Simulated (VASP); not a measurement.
System: zincblende CdSe, space group F-43m, 2 atoms in the primitive cell.

```cif
data_structure
_symmetry_space_group_name_H-M 'F-43m'
_symmetry_Int_Tables_number 216
_cell_length_a 6.0928
_cell_length_b 6.0928
_cell_length_c 6.0928
_cell_angle_alpha 90.000
_cell_angle_beta 90.000
_cell_angle_gamma 90.000
_cell_volume 226.18
loop_
_atom_site_label
_atom_site_type_symbol
_atom_site_symmetry_multiplicity
_atom_site_Wyckoff_symbol
_atom_site_fract_x
_atom_site_fract_y
_atom_site_fract_z
_atom_site_occupancy
Cd1 Cd 4 a 0.00000 0.00000 0.00000 1
Se1 Se 4 d 0.25000 0.25000 0.75000 1
```

Method: TB-mBJ, VASP PAW PBE potentials, release 64 (Cd, Se), no spin polarisation, no spin-orbit coupling, 10×10×10 k mesh, 520 eV cutoff, Gaussian smearing of 0.02 eV (VASP 6.6.1).

What will the band structure and density of states look like? The path is Γ–X–W–K–Γ–L–U–W–L–K|U–X.

The material is gapped. The gap along this path is 1.94 eV and direct: both edges lie at Γ. Three bands meet at the valence-band top at Γ: it is triply degenerate (spin aside). The top valence band spans 1.9 eV and the lowest conduction band 3.9 eV. The direct gaps are 5.99 eV at K, 1.94 eV at Γ and 5.79 eV at X.

The PAW data sets were made with another functional. Spin-orbit coupling is left out, which matters for Se. This is a model potential built to give gaps, with no total energy. The usual form of CdSe is wurtzite, though both occur. The cell was derived from a database entry in an earlier step, so it needn't be the measured one.

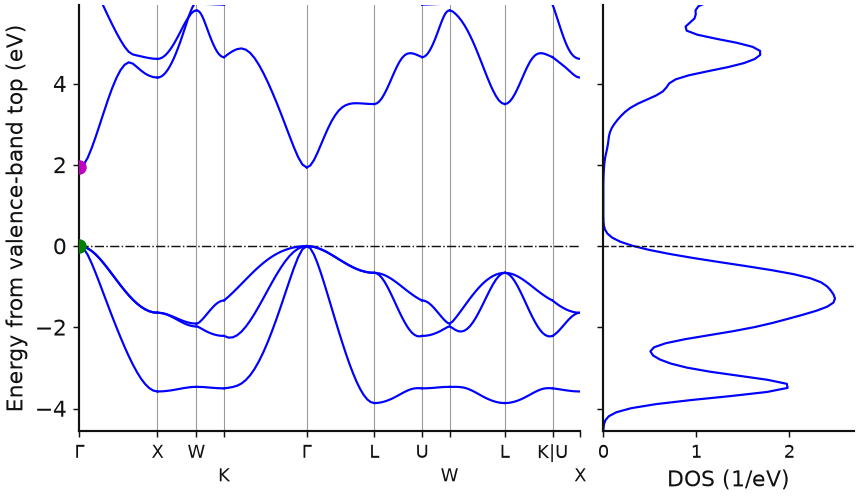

Band structure and density of states. Energies are counted from the top of the valence band. The DOS curve is built from the levels of the k mesh with Gaussians 0.55 eV wide, which also blur the band edges; ripples of that width can come from the mesh.

The TB-mBJ band structure behind this (2 atoms in its input) needed 3.9 min on one MPI rank of Intel Xeon Platinum 8259CL (Skylake/Cascade Lake). Command: `mpirun -np 1 vasp_std > vasp.out`. The host was shared with other jobs, which can slow a run.
